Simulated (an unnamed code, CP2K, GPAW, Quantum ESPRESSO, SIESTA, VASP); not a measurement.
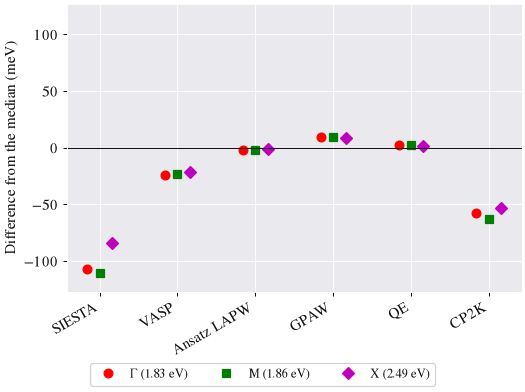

Lowest conduction level at each named k point, counted from the valence-band top at Γ, for rutile TiO$_{2}$, space group P4_2/mnm, 6 atoms in the cell; a = 4.600 Å, c = 2.959 Å (tetragonal axes). Six programs ran PBEsol (no spin polarisation, no spin-orbit coupling) on the same cell and 6×6×9 k mesh. The plot shows each result less the median of the plane-wave and all-electron runs, which the legend gives.

Question: What spread should one expect between these programs?

Answer: The plane-wave and all-electron programs (VASP, unnamed-code LAPW, GPAW and Quantum ESPRESSO) agree within 33 meV at these points. SIESTA departs by up to −110 meV (at M) and CP2K departs by up to −63 meV (at M).

```
         program          kind  valence electrons  Γ (eV)  M (eV)  X (eV)
          SIESTA   local basis                 48   1.720   1.752   2.410
            VASP   plane waves                 48   1.803   1.839   2.473
    unnamed LAPW  all-electron                  –   1.825   1.860   2.493
            GPAW   plane waves                 48   1.836   1.872   2.503
Quantum ESPRESSO   plane waves                 48   1.829   1.865   2.496
            CP2K   local basis                 48   1.769   1.799   2.441
```

Settings. PseudoDojo 0.4 standard (PBEsol files), Fermi-Dirac smearing of 0.05 eV (SIESTA). VASP PAW PBE potentials, release 64 (Ti_sv, O), 520 eV cutoff, Fermi-Dirac smearing of 0.05 eV (VASP). all-electron LAPW, Fermi-Dirac smearing of 0.05 eV (unnamed code). PAW data sets generated in the run's folder for this functional, 800 eV cutoff, Fermi-Dirac smearing of 0.05 eV (GPAW). GBRV 1.5 PBEsol, 612 eV cutoff, Fermi-Dirac smearing of 0.05 eV (Quantum ESPRESSO 7.5). POTENTIAL_UZH Ti GTH-PBE-q12, O GTH-PBE-q6; TZVP-MOLOPT-PBE-GTH basis, Fermi-Dirac smearing of 0.05 eV (CP2K).

LDA, GGA and most meta-GGA functionals understate gaps. The cell is a database's computed one. SIESTA and CP2K: the basis of atomic orbitals isn't converged, which shifts gaps and empty levels. VASP: the PAW data sets were made with another functional. CP2K: the potentials were made for another functional.

How long it took:

- VASP: on 2 cores (one MPI rank each) of an Intel Xeon Platinum 8259CL (Skylake/Cascade Lake), started by `mpirun -np 2 vasp_std > vasp.out`.
- unnamed code: 14 s of wall time on 4 threads of an Intel Xeon 6975P-C (Granite Rapids), started by `dft run input.yaml --threads 4 --pin off --max-ram 12288MiB --backend cpu --events-out ev --progress --plain --runs-dir out`.
- GPAW: on 1 thread of an Arm Neoverse V1, started by `gpaw-setup -f PBEsol O Ti; OMP_NUM_THREADS=1 python run.py`.
- Quantum ESPRESSO: on 2 cores (one MPI rank each) of an Arm Neoverse V1.
- SIESTA: on 1 thread of an AMD EPYC 7R43 (Zen 3), started by `siesta < TiO2.fdf > TiO2.out 2>&1`.
- CP2K: on 2 threads of an Arm Neoverse V2, started by `OMP_NUM_THREADS=2 cp2k.psmp -i tio2_bands.inp -o tio2_bands.out`.

Timed once on a shared host, so it is rough. A run may also have computed things that aren't shown. The unnamed code was a development build.
